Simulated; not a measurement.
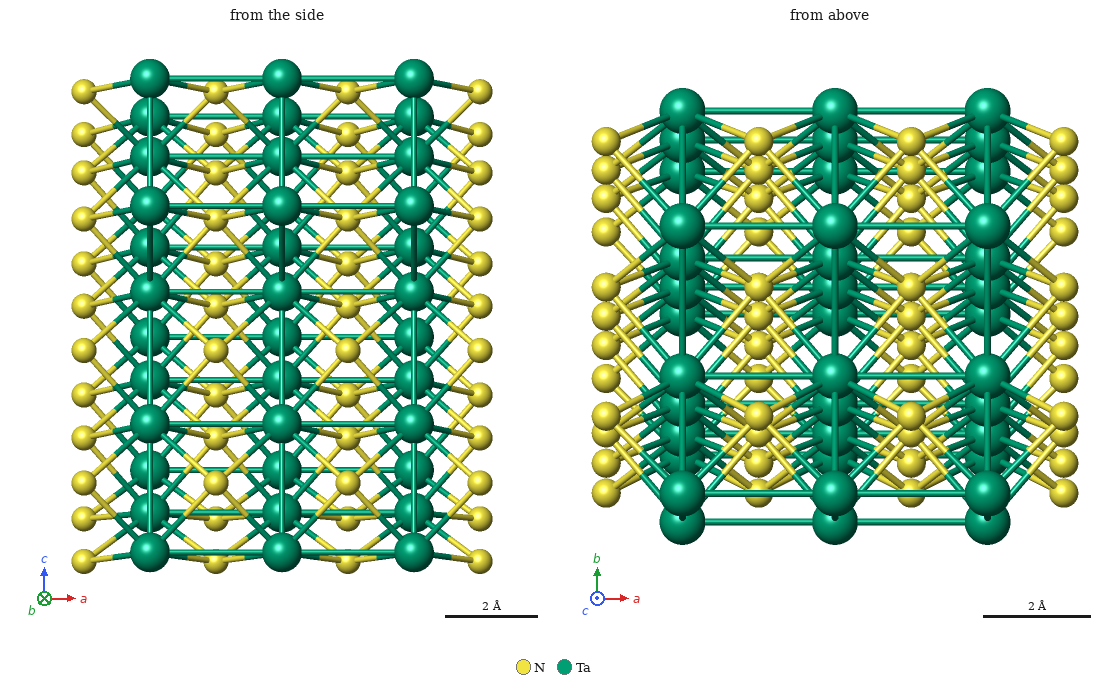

A ball-and-stick picture of a periodic slab, seen from the side and from above. The surface normal points up in side views; the vacuum is left out. 3×1 cells are drawn in the plane, with atoms at the edges repeated.

The cell holds 12 Ta, 12 N. The slab was cut from bulk TaN (P-6m2).

Question: Which species face the vacuum on either side?

Answer: The top face ends in N and Ta, the bottom face in N and Ta.

Question: What is the thickness of the slab?

Answer: About 10 Å from the lowest to the highest atom.

Question: Which lattice plane is parallel to the surface?

Answer: (2 1 0).

Electronic-structure method: DFT PBEsol, scalar-relativistic, plane waves, PAW. Parameters: a basis cut at 420 eV, a 12×5×1 k-point mesh, Gaussian smearing of 0.1 eV, no spin polarisation.

Question: How large is the work function at the top and at the bottom?

Answer: 4.81 eV at the top and 4.55 eV at the bottom.

Its origin is a structure based on an entry of the Crystallography Open Database, from which, or from its relaxed cell, a slab was cut. The atoms were relaxed in a fixed cell with DFT PBEsol, scalar-relativistic, plane waves, PAW.

Timing: the PBEsol relaxation behind this (24 atoms in its input) took 11 min of wall time on 2 threads of AMD EPYC 7R13 (Zen 3), with a peak memory of 1.9 GiB. The command was `dft run input.yaml --threads 2 --pin off --max-ram 5120MiB --backend cpu --events-out ev --progress --plain --runs-dir out`. The host was shared, and the program was a development build.
